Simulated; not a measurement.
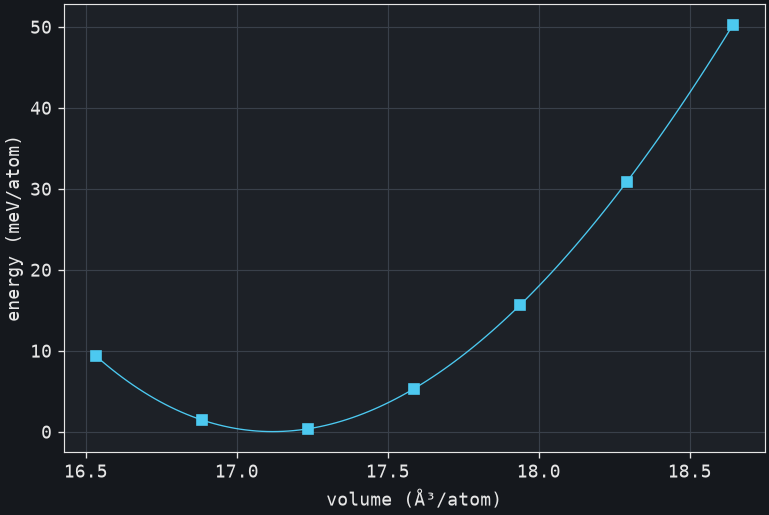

Plotted: energy against volume for TiAu, space group P-6m2 (No. 187).

Structure:
```yaml
crystal:
  lattice:
    - [2.98648, 0.00000, 0.00000]
    - [-1.49324, 2.58636, 0.00000]
    - [0.00000, 0.00000, 4.55402]
  atoms:
    - { symbol: Au, position: [0.33333, 0.66667, 0.50000] }
    - { symbol: Ti, position: [0.00000, 0.00000, 0.00000] }
```

Method: all-electron LAPW DFT, no spin polarisation; energies at scaled volumes of the given cell, shape and fractions fixed, counted from the fit's minimum, third-order Birch-Murnaghan fit. Level: r2SCAN.

k mesh 10×10×6; occupations Fermi–Dirac; smearing width 0.05 eV; potentials all electron LAPW, scalar relativistic; program settings basis error eV/atom 0.001.

From this curve and the settings, what does the calculation give for the pressure at the same points?

The pressure falls from 5.31 GPa at volume 16.53 Å³/atom to −9.73 GPa at 18.64 Å³/atom, and changes sign near 17.12 Å³/atom.

| volume (Å³/atom) | pressure (GPa) |
| --- | --- |
| 16.53 | 5.31 |
| 16.88 | 1.99 |
| 17.24 | −0.94 |
| 17.59 | −3.54 |
| 17.94 | −5.85 |
| 18.29 | −7.91 |
| 18.64 | −9.73 |

Limits of the calculation: spin-orbit coupling left out, heavy elements; the atomic fractions, and in a volume scan the shape, are frozen while scaling, which makes layered, chain and framework solids too stiff.

Cost: a run of the r2SCAN equation of state behind this (2 atoms in its input) took 4.6 min of wall time on one thread of Arm Neoverse V2. The host was shared, and the program was a development build.
